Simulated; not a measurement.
# Calculations on BN

### Relaxation

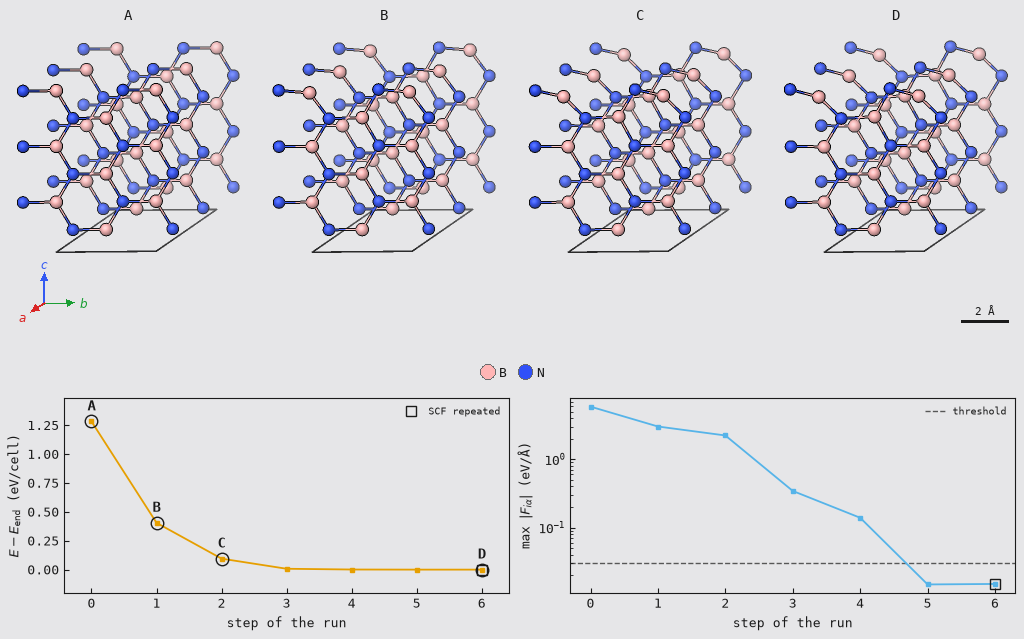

Frames of a constrained relaxation of a slab of composition BN (cut from the R3m phase), marked on the history of the run. The picture is a ball-and-stick view of the 2 × 1 repeat of the cell, outlined in the plane, without the vacuum, seen slightly off an axis.

Case: clean slab, lower half held. The slab is the (1 1 0) face of BN. 6 atoms are held fixed.

These are results of DFT PBEsol, scalar-relativistic, plane waves, PAW, not measurements. (plane-wave cutoff 420 eV; k-point mesh 8 × 7 × 1; occupations gaussian; smearing width 0.05 eV; no spin polarisation; dipole correction; atoms relaxed in a fixed cell; force threshold 0.03 eV/Å; at most 70 steps)

Describe the path.

Answer. The atom that moves furthest is a B atom (0.37 Å at 40° to the normal (−c side)). Largest moves by element: B 0.37 Å, N 0.09 Å. The lattice vectors keep their values. Some distances before and after: B–B 2.504 → 2.117 Å, B–N 1.446 → 1.301 Å, B–N 1.446 → 1.379 Å, B–N 1.446 → 1.486 Å. Among the angles between lasting bonds that change: N–B–N 120.0° → 150.8°, B–N–B 120.0° → 101.7°, B–N–B 120.0° → 104.8°. Over 5 accepted moves (6 points after the start) the energy falls by 1.283 eV per cell of the calculation. Largest force component left free by the constraints: 5.9 eV/Å at the start, 0.015 eV/Å at the end. 1 step only repeated the SCF at the same geometry. Cost: 2 min on 1 thread of Intel(R) Xeon(R) 6975P-C (Granite Rapids), with other jobs on the host, peak memory 0.68 GiB. From step 0 to 1: a B atom moves most (0.17 Å), energy −0.878 eV per cell of the calculation. From step 1 to 2: a B atom moves most (0.20 Å), energy −0.310 eV per cell of the calculation. From step 2 to 6: an N atom moves most (0.07 Å), energy −95.0 meV per cell of the calculation.

### Relaxation

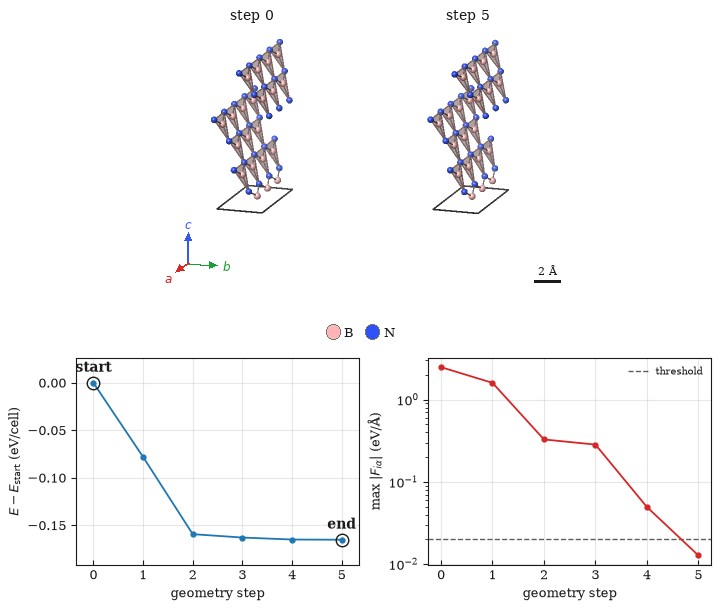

First and last geometry of a relaxation of a slab of composition BN (cut from the R3m phase), with the history of the run. A polyhedral model of the 3 × 1 repeat of the cell, outlined in the plane, without the vacuum, seen slightly off an axis.

Case: (0 1 2) slab, atoms relaxed. The slab is the (0 1 2) face of BN.

Theory: DFT PBEsol, scalar-relativistic, plane waves, PAW. Set-up: plane-wave cutoff 420 eV; k-point mesh 11 × 7 × 1; occupations gaussian; smearing width 0.05 eV; no spin polarisation; dipole correction; atoms relaxed in a fixed cell; force threshold 0.02 eV/Å; at most 60 steps.

Did the run converge, and what did it change?

Answer. It converged. After 5 geometry steps the energy has fallen by 0.165 eV per cell of the calculation. The largest force component left free by the constraints goes from 2.5 to 0.013 eV/Å. A B atom moves most relative to the layer's centre: 0.10 Å at 68° to the normal (−c side). By element the largest moves are B 0.10 Å, N 0.09 Å. The lattice vectors keep their values. Among the contacts that change: B–N 1.446 → 1.514 Å, B–N 1.446 → 1.391 Å, B–N 1.446 → 1.480 Å, B–N 1.446 → 1.430 Å. Among the angles between lasting bonds that change: N–B–N 120.0° → 128.3°, B–N–B 120.0° → 128.3°, N–B–N 120.0° → 115.8°.

### A change

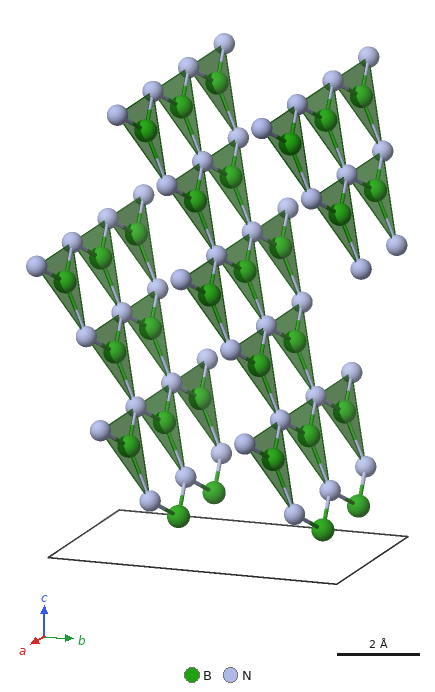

Reference structure: a (0 1 2) slab of BN as cut from the relaxed bulk. The picture is a polyhedral view of the 2 × 2 repeat of the cell, outlined in the plane, without the vacuum, seen slightly off an axis.

Computed with DFT PBEsol, scalar-relativistic, plane waves, PAW. Set-up: plane-wave cutoff 420 eV; occupations gaussian; no spin polarisation. The k-mesh is chosen for each cell (12×12×12, 11×7×1). Smearing widths differ between the runs.

Change: The atoms of the slab are relaxed at the bulk's in-plane cell.

**What does the calculation give for the changed structure?**

The surface energy (mean of the two faces) falls from 5.89 to 5.75 J/m². The top spacing, between the N and B planes, goes from 0.67 to 0.55 Å (−18.3 %), the bottom one (B to N) from 0.67 to 0.67 Å (+0.1 %). The cell stays as it was. The largest move relative to the layer's centre is that of a B atom, 0.10 Å at 68° to the normal (−c side). Largest moves by element: B 0.10 Å, N 0.09 Å. Among the bonded contacts that change: B–N 1.446 → 1.391 to 1.514 Å.

The changed structure in the same view:

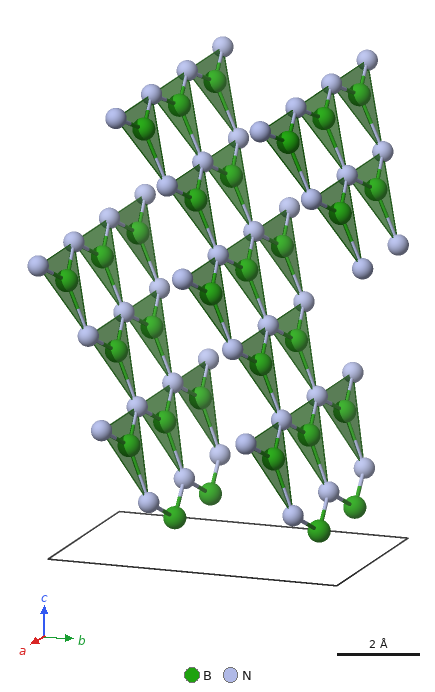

### Energy map

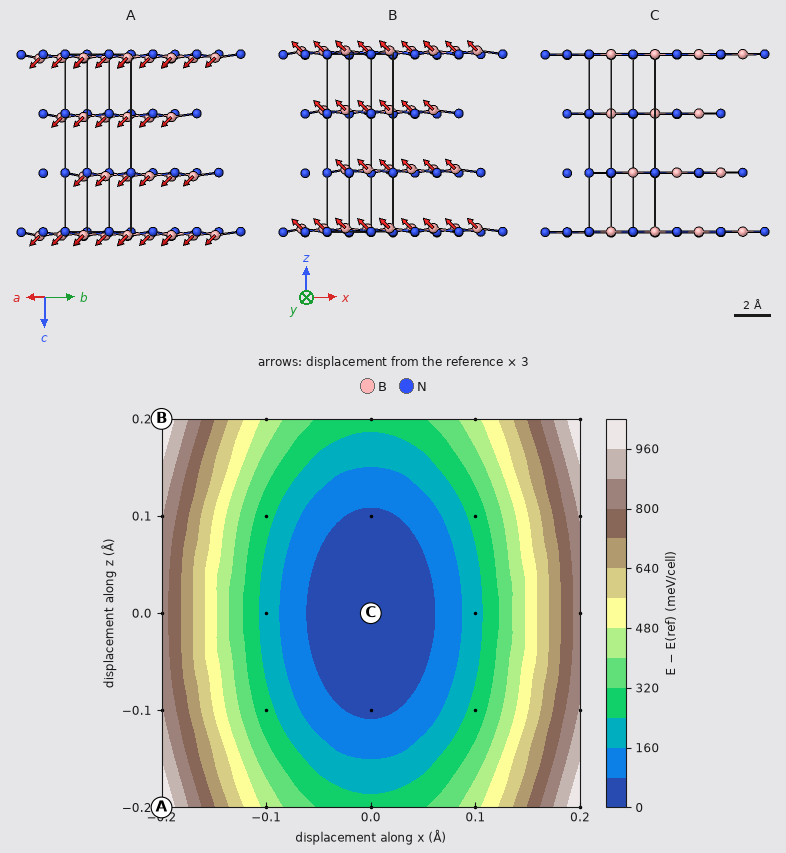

Energy scan for crystalline BN (R3m), in which the B atom (one in each cell of 2 atoms) is moved over the plane of the Cartesian directions x and z, all else fixed. The map is interpolated between the computed points (dots). The lettered frames are marked on it. Style: ball-and-stick. Shown: the conventional cell (3 times the calculation's cell), repeated 2 × 3 × 1 with one cell outlined, nearly along the normal of the scanned plane. Red arrows: displacements from the reference. Lengths and directions refer to the drawn axes.

Theory: DFT LDA, scalar-relativistic, plane waves, PAW. Set-up: plane-wave cutoff 420 eV; k-point mesh 12 × 12 × 12; occupations gaussian; smearing width 0.05 eV; no spin polarisation. Energies (free energies at the smearing named) are counted from the cell as listed in its source, which wasn't relaxed.

> Describe the energy landscape.

In pairs of (displacement along x (Å); displacement along z (Å)): the lowest computed point lies at (0.00, 0.00) (0 meV/cell), the highest at (−0.20, −0.20), (0.20, −0.20) (1034 meV/cell).  Over the ranges scanned the energy rises more along the first axis, the displacement along x. The frames lie at A (−0.20, −0.20): 1034 meV/cell, B (−0.20, 0.20): 1032 meV/cell, C (0.00, 0.00): 0 meV/cell.

The computed points:

Rows: displacement along x (Å); columns: displacement along z (Å); values in meV/cell.

```tsv
	−0.20	−0.10	0.00	0.10	0.20
−0.20	1034	886	838	886	1032
−0.10	457	269	207	269	456
0.00	268	67	0	67	267
0.10	457	269	207	269	456
0.20	1034	886	838	886	1032
```
